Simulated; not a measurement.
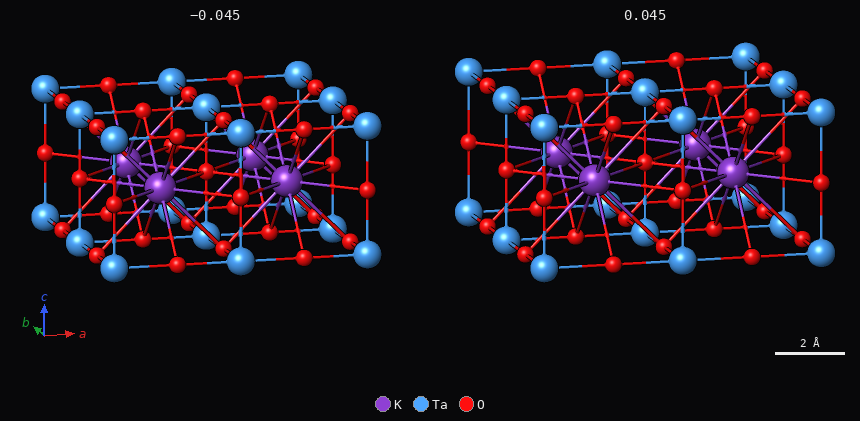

A crystal of KTaO₃ (set up in Pm-3m), under equal strain along all axes (cell held, atoms fixed by symmetry), with energies (extrapolated to zero smearing) counted from the relaxed crystal, which is the row at zero. The picture shows the first and the last member. A ball-and-stick model of the cell of the calculation, repeated 2 × 2 × 1 with one cell outlined, seen slightly off an axis.

Computed with an electronic-structure code: DFT PBEsol, scalar-relativistic, plane waves, PAW. Settings: plane-wave cutoff 420 eV; k-point mesh 8 × 8 × 8; occupations gaussian; smearing width 0.02 eV; no spin polarisation.

```csv
strain,energy (meV/atom),a (Å),band gap (eV)
−0.045,170.51,3.806,2.40
−0.03,71.71,3.866,2.32
−0.015,16.91,3.926,2.23
0.0,0.00,3.986,2.14
0.015,?,?,?
0.03,58.91,4.105,1.94
0.045,125.78,4.165,1.84
```

> Fill in the missing row.

A parabola through three neighbouring rows (−0.015, 0.0, 0.03) gives, with Lagrange weights, (−0.3333)(16.91) + (1.0000)(0.00) + (0.3333)(58.91) = 14.00 meV/atom. The calculation gives 15.61 meV/atom (a = 4.045 Å). The estimate is 1.61 meV/atom too low. For the gap a parabola through the rows −0.015, 0.0, 0.03 gives 2.04 eV, and the calculation 2.04 eV (semilocal gaps, lower than measured ones as a rule). From the first member to the last: K–Ta 3.296 → 3.607 Å, K–O 2.691 → 2.945 Å, O–Ta 1.903 → 2.082 Å.

The whole series:

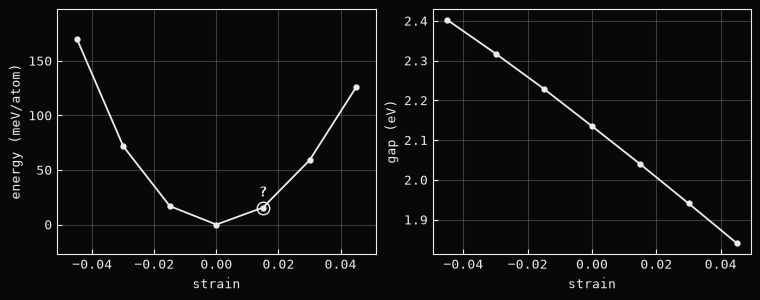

Run times: 7 of the runs behind this (PBEsol single point; inputs of 5 atoms) took 3.3 to 5.5 s of wall time each (median 4.1 s), on one thread of Arm Neoverse V1. Launch command: `dft run input.yaml --threads 1 --pin off --max-ram 2560MiB --backend cpu --events-out ev --progress --plain --runs-dir out`. The hosts were shared with other jobs. The program was a development build.
